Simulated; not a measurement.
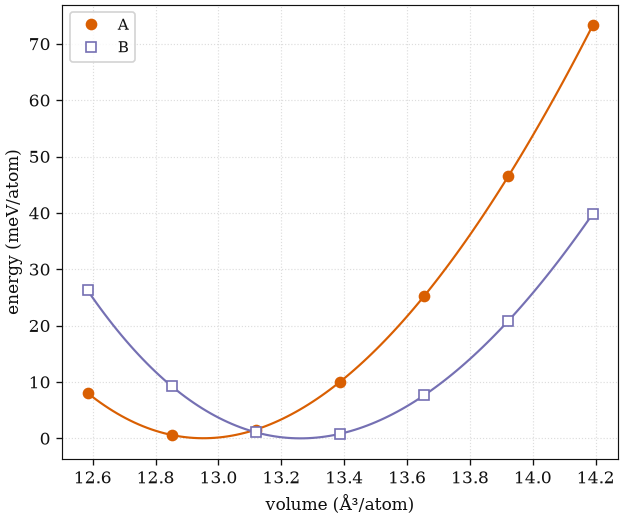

The figure compares two calculations of the energy against volume, each curve from its own zero. The first is for AlRu, space group Pm-3m (No. 221).

The cell holds 2 atoms.

Method: plane-wave DFT, no spin polarisation; energies at scaled volumes of the given cell, shape and fractions fixed, counted from the fit's minimum, third-order Birch-Murnaghan fit. Level: PBE0.

```csv
setting,value
k mesh,4×4×4
occupations,Fermi–Dirac
smearing width,0.05 eV
potentials,built-in PAW
wave cutoff,420 eV
density cutoff,1680 eV
```

In the second, the level changes from PBE0 to r2SCAN. The second calculation uses wave cutoff 500.0 eV and k mesh 9×9×9.

Q: Which of A and B is the second calculation, and what did the change do?

A: B. The equilibrium volume rises from 12.95 to 13.26 Å³/atom (+2.4 %) and the bulk modulus falls from 233 to 221 GPa (−5.2 %).

For PBE0, limits of the calculation: coarse k mesh.

V0 and the bulk modulus come from third-order Birch–Murnaghan fits.

Time and hardware: 16 timed runs behind this (inputs of 2 atoms) needed 1.4 to 51 s of wall time each (median 6.4 s), on 2 threads of Intel Xeon at 2.7 GHz. The hosts were shared with other jobs. The program was a development build.
